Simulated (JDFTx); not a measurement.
**Energy of Ru along an even scaling of the cell**

System: Ru (P6₃/mmc, 2 atoms in the cell).
Method: Kohn-Sham DFT of a periodic cell, PBEsol, PseudoDojo-SR-PBEsol-0.4.1-standard, no spin polarisation (JDFTx 1.7.0 (patched build)).

The 7 runs differ only in the geometry, by an even scaling of the cell at fixed fractional positions. The structure derives from an entry of the Crystallography Open Database.

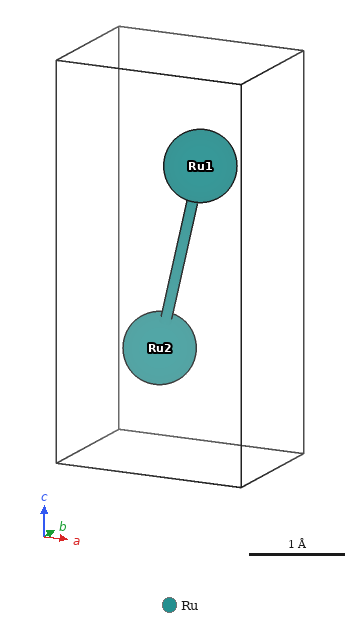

Figure 1. The structure of run 4 (ball-and-stick view of the cell of the calculation, seen slightly off an axis; atoms are numbered from 1 in the order of the input). An atom can appear more than once, as a periodic image.

**Input of run 4**
```
lattice \
    5.1132209480    -2.5566104740     0.0000000000 \
    0.0000000000     4.4281792362     0.0000000000 \
    0.0000000000     0.0000000000     8.0916182930
coords-type Lattice
ion Ru     0.6666666667     0.3333333333     0.7500000000 1
ion Ru     0.3333333333     0.6666666667     0.2500000000 1

ion-species pseudo/Ru.upf
elec-cutoff 42 336
elec-ex-corr gga-PBEsol
kpoint-folding 11 11 6
elec-smearing Fermi 0.0018374661
elec-n-bands 23
electronic-SCF nIterations 100 energyDiffThreshold 1e-09
electronic-minimize nIterations 30 energyDiffThreshold 1e-7
forces-output-coords Cartesian

dump-name run.$VAR
dump End Ecomponents EigStats BandEigs Kpoints Forces Stress ElecDensity Dtot KEdensity
```

Command:
```bash
jdftx -c 1 -i Ru.in -o Ru.out
```

Lattice vectors (Å) and fractional positions of run 4:
```
   2.705800    0.000000    0.000000
  -1.352900    2.343292    0.000000
   0.000000    0.000000    4.281900
Ru  0.666667  0.333333  0.750000
Ru  0.333333  0.666667  0.250000
```

Run 3 differs from it as follows:
```diff
-    5.1132209480    -2.5566104740     0.0000000000 \
-    0.0000000000     4.4281792362     0.0000000000 \
-    0.0000000000     0.0000000000     8.0916182930
+    5.0789029949    -2.5394514974     0.0000000000 \
+    0.0000000000     4.3984590170     0.0000000000 \
+    0.0000000000     0.0000000000     8.0373104937
```

**Results, with one run withheld**

| run | volume per atom (Å³) | free energy per atom, from the lowest run given (meV) | pressure (GPa) |
| --- | --- | --- | --- |
| 1 | 12.760 | 26.32 | 17.27 |
| 2 | 13.032 | 4.34 | 8.69 |
| 3 | 13.303 | ? | ? |
| 4 | 13.575 | 0.00 | −5.72 |
| 5 | 13.846 | 14.78 | −11.74 |
| 6 | 14.118 | 39.18 | −17.09 |
| 7 | 14.389 | 72.12 | −21.83 |

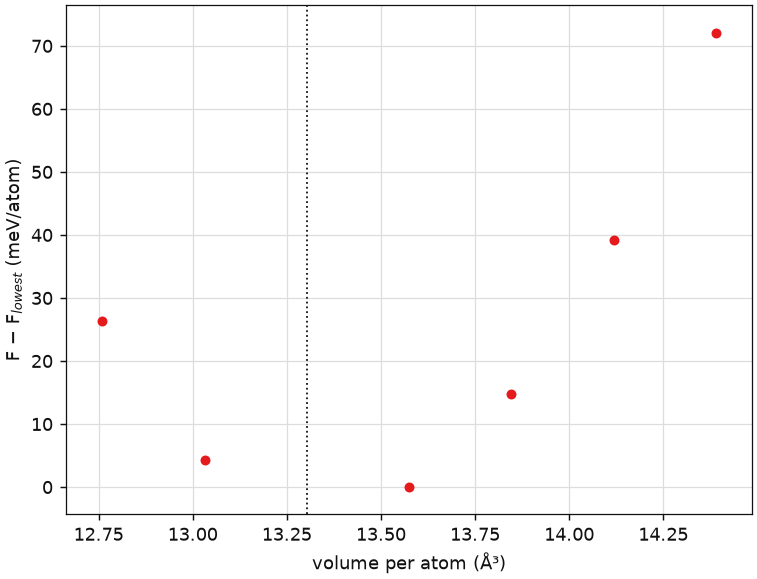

Figure 2. Free energy per atom of the runs given; the dotted line marks run 3.

What should run 3 give?

A cubic polynomial in V^(−2/3) (the Birch–Murnaghan form), fitted to the 6 runs given, misses them by at most 0.03 meV per atom. With x = V^(−2/3) − 0.17552 Å⁻², it reads F = 0.91123 − 4501.4 x + 1.0134e+06 x² + 2.147e+06 x³ (meV per atom). At run 3 it gives −3.91 meV per atom, and the run itself gives −3.93. The slope of the fit gives a pressure −dF/dV of 1.15 GPa there, and the run prints 1.06 GPa. The two needn't agree exactly: the fit is approximate, and the printed stress is taken on a finite basis. The fit has its minimum at 13.347 Å³ per atom, where V d²F/dV² gives 346 GPa. Cell shape and fractional positions are held, so this is the stiffness under even scaling; the relaxed bulk modulus wasn't computed.

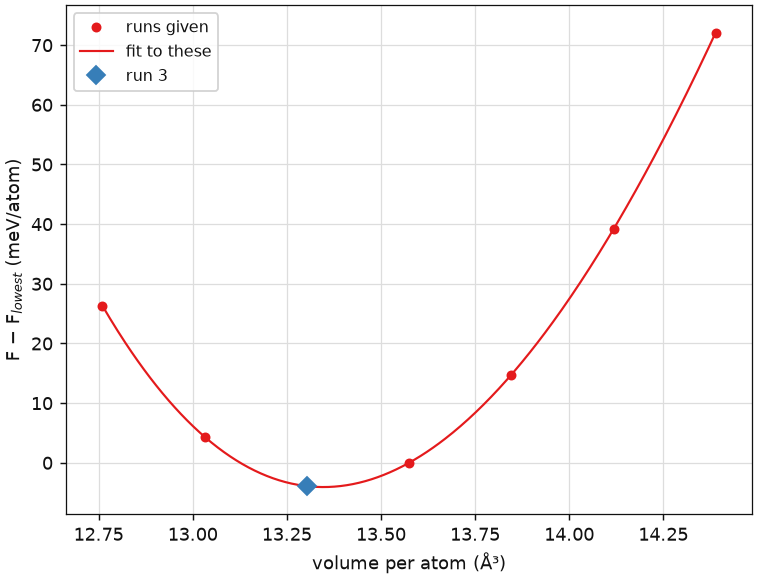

Figure 3. The fit and the withheld run.

**Some lines of the output (run 3)**
```
[...]
elec-smearing Fermi 0.00183747
unit cell volume = 179.548
     Etot =     -190.5692178908698793
        F =     -190.5698189159172102
	HOMO-LUMO gap: +0.001012
	Optical gap  : +0.008463 at state 26 ( [ +0.090909 +0.090909 +0.333333 ] spin 0 )
```

Cost: 7 timed runs behind this (PBEsol equation of state; inputs of 2 atoms) needed 85 s to 1.7 min of wall time each (median 98 s), on one thread of Intel Xeon Platinum 8259CL (Skylake/Cascade Lake). The hosts were shared, so the times are rough.
